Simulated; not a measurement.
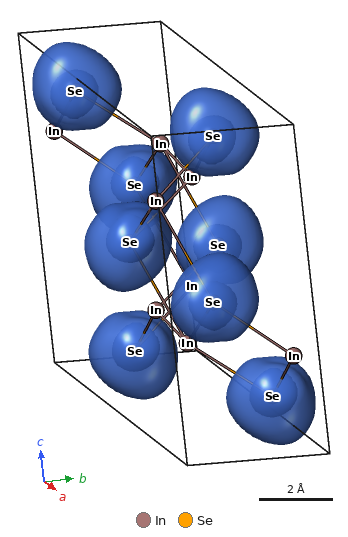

*InSe. Isosurface of the electron localisation function at 0.7 (blue), seen slightly off an axis. Core shells and regions of very low density are left out. Sticks mark near contacts.*

Space group C2/c; a point of a scan over the structure, not its minimum; PAW files of the earlier set (soft_1).

The calculation used DFT PBEsol, scalar-relativistic, plane waves, PAW.

```yaml
crystal:
  lattice:
    - [11.75155, 0.00000, -0.01010]
    - [0.00000, 4.11074, 0.00000]
    - [-3.21034, 0.00000, 8.54075]
  atoms:
    - { symbol: In, position: [0.88578, 0.92031, 0.26444] }
    - { symbol: In, position: [0.38578, 0.42031, 0.26444] }
    - { symbol: In, position: [0.88578, 0.07969, 0.76444] }
    - { symbol: In, position: [0.38578, 0.57969, 0.76444] }
    - { symbol: In, position: [0.61422, 0.57969, 0.73556] }
    - { symbol: In, position: [0.11422, 0.07969, 0.73556] }
    - { symbol: In, position: [0.61422, 0.42031, 0.23556] }
    - { symbol: In, position: [0.11422, 0.92031, 0.23556] }
    - { symbol: Se, position: [0.65468, 0.06248, 0.56871] }
    - { symbol: Se, position: [0.15468, 0.56248, 0.56871] }
    - { symbol: Se, position: [0.65468, 0.93752, 0.06871] }
    - { symbol: Se, position: [0.15468, 0.43752, 0.06871] }
    - { symbol: Se, position: [0.84532, 0.43752, 0.43129] }
    - { symbol: Se, position: [0.34532, 0.93752, 0.43129] }
    - { symbol: Se, position: [0.84532, 0.56248, 0.93129] }
    - { symbol: Se, position: [0.34532, 0.06248, 0.93129] }
```

Q: Describe the localisation domains.

A: The ELF exceeds this value in eight regions wrapped around Se (the valence shell of each), counted in one cell of 16 atoms. Any copies at cell faces, edges or corners count once. Profiles from the grid: In–Se (2.64 Å): the ELF is about 0.50 at the midpoint. In–In (2.79 Å): the ELF reaches about 0.55 near the midpoint.

Q: Does the calculation make it a metal, or give it a gap?

A: It is gapped, with a Kohn–Sham gap of 0.59 eV at the computed k-points (the band edges may lie off the mesh, which would make the gap smaller).

Run time: the PBEsol single point behind this (8 atoms in its input) took 19 s on 4 threads of Arm Neoverse V2, with a peak memory of 1.1 GiB. Command: `dft run input.yaml --threads 4 --pin off --max-ram 8192MiB --backend cpu --events-out ev --progress --plain --runs-dir out`. The host was shared, and the program was a development build.
